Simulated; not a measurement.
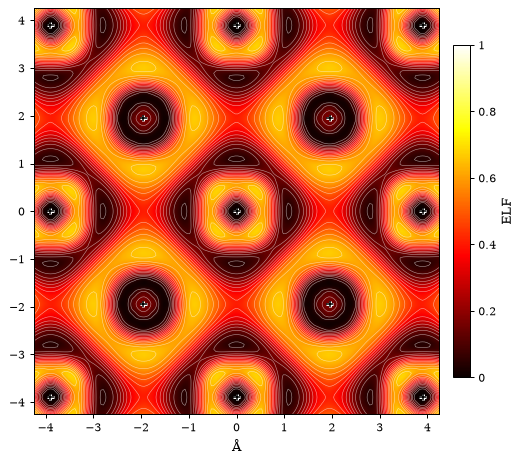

The ELF on a plane through atoms (crosses mark nuclei in the plane).

Method: DFT r2SCAN, scalar-relativistic, plane waves, PAW.

Candidates:
A. ZnS, a = 3.81 Å, b = 6.23 Å, c = 3.81 Å, α = 90.00°, β = 120.00°, γ = 90.00°. Space group P2₁; not relaxed (largest force 1.5 eV/Å).
B. Ag, a = 2.90 Å, b = 5.03 Å, c = 7.30 Å, α = 103.28°, β = 90.00°, γ = 90.00°. Space group R-3m; a cell that goes back to a database of computed crystals (as listed there, or changed since), not necessarily the ambient phase.
C. Ti$_{3}$Al$_{5}$, a = 3.90 Å, b = 3.90 Å, c = 8.32 Å, α = 90.00°, β = 90.00°, γ = 90.00°. Space group P4mm; a cell that goes back to a database of computed crystals (as listed there, or changed since), not necessarily the ambient phase; computed without spin polarisation.

Which candidate gave the map?

Answer. Candidate C: Ti$_{3}$Al$_{5}$ on the (001) plane of the conventional cell, which holds Ti and Al. Ti–Al (2.76 Å): the ELF is about 0.40 at the midpoint.

Run times: 3 timed runs behind this (r2SCAN single point; inputs of 4 to 8 atoms) took 6.2 to 35 s of wall time each, on 2 threads of Intel Xeon 6975P-C (Granite Rapids). The hosts were shared, and the program was a development build.
